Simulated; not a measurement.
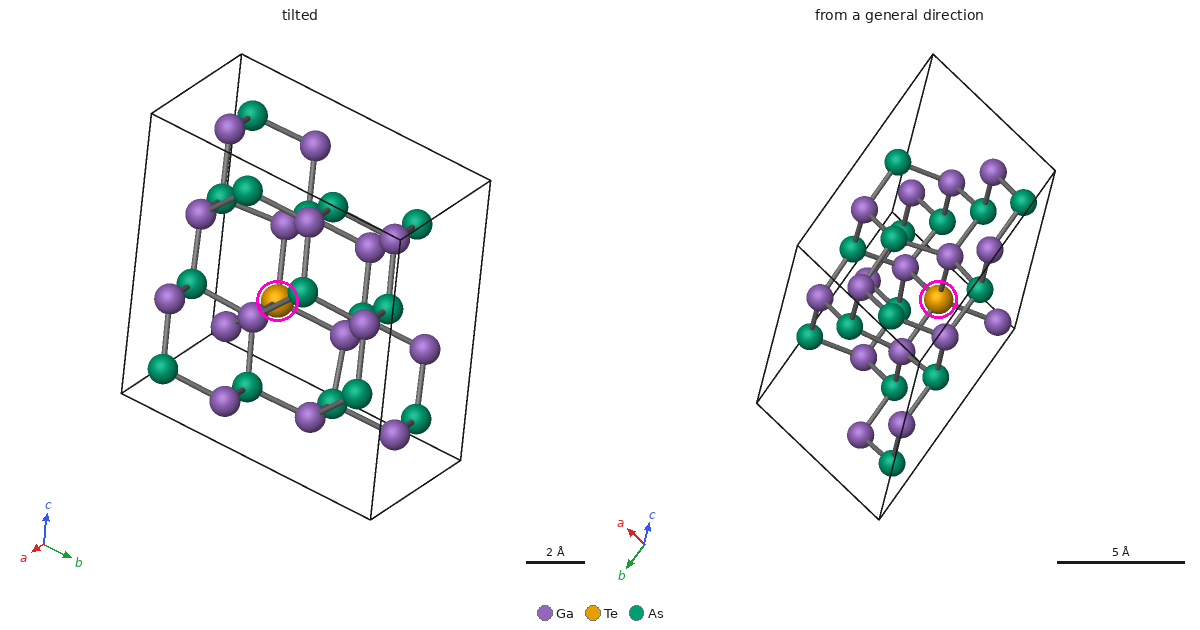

Drawn in the ball-and-stick manner and seen slightly off an axis and from a general direction. One supercell is framed, with atoms on its boundary repeated. The host is GaAs, in a cell of 32 sites, and the cell is neutral. A ring marks the defect's site.

Spot the defect.

Tellurium on an arsenic site (a substitutional impurity). It is bonded to four Ga in a tetrahedral arrangement at about 2.7 Å.

Calculation details: DFT PBEsol, scalar-relativistic, plane waves, PAW; a basis cut at 420 eV, k-grid 3×3×3, Gaussian smearing of 0.02 eV, collinear spins.

Does the calculation give a net moment?

No net moment in this solution.

The atoms were relaxed in the host's cell with DFT PBEsol, scalar-relativistic, plane waves, PAW.

Timing: the PBEsol relaxation behind this (32 atoms in its input) took 24 min of wall time on 4 threads of Arm Neoverse V2, with a peak memory of 6.1 GiB. The machine was shared with other jobs. The program was a development build.
